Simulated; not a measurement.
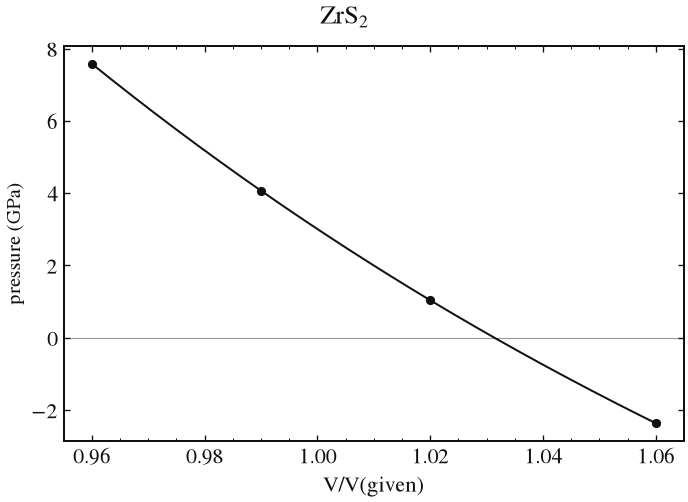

The plot gives the computed pressure against V/V(given) for ZrS₂, space group P-3m1 (No. 164).

The given structure:
```
Zr S
1.0
     3.63000    0.00000    0.00000
    -1.81500    3.14370    0.00000
     0.00000    0.00000    5.85000
Zr S
1 2
Direct
  0.00000 0.00000 0.00000
  0.33333 0.66667 0.24920
  0.66667 0.33333 0.75080
```

Computed with an electronic-structure code: periodic Kohn-Sham DFT of a crystal at fixed atoms, scaled to the stated factor times the given cell; pressure positive in compression. Level: PBE.

| setting | value |
| --- | --- |
| method | frozen-core PAW |
| relativity | scalar |
| k mesh | 10×10×5 |
| occupations | Fermi–Dirac |
| smearing width | 0.01 eV |
| wave cutoff | 420 eV |
| PAW set | soft_2 |

V(given) is 22.25 Å³/atom.

From this curve and the settings, what does the calculation give for the largest field gradient Vzz at the same points?

The largest field gradient Vzz rises from −1.600 1e21 V/m² at V/V(given) 0.96 to −1.002 1e21 V/m² at 1.06.

| V/V(given) | largest field gradient Vzz (1e21 V/m²) |
| --- | --- |
| 0.96 | −1.600 |
| 0.99 | −1.404 |
| 1.02 | −1.222 |
| 1.06 | −1.002 |

Caveats: the atomic fractions, and in a volume scan the shape, are frozen while scaling, which makes layered, chain and framework solids too stiff.

Run times: 4 timed runs behind this (inputs of 3 atoms) took 3 to 3.9 s of wall time each, on one thread of Intel Xeon 6975P-C (Granite Rapids). Launch command: `dft run input.yaml --threads 1 --pin off --max-ram 4096MiB --backend cpu --events-out ev --progress --plain --runs-dir out`. The hosts were shared, so the times are rough. The program was a development build.
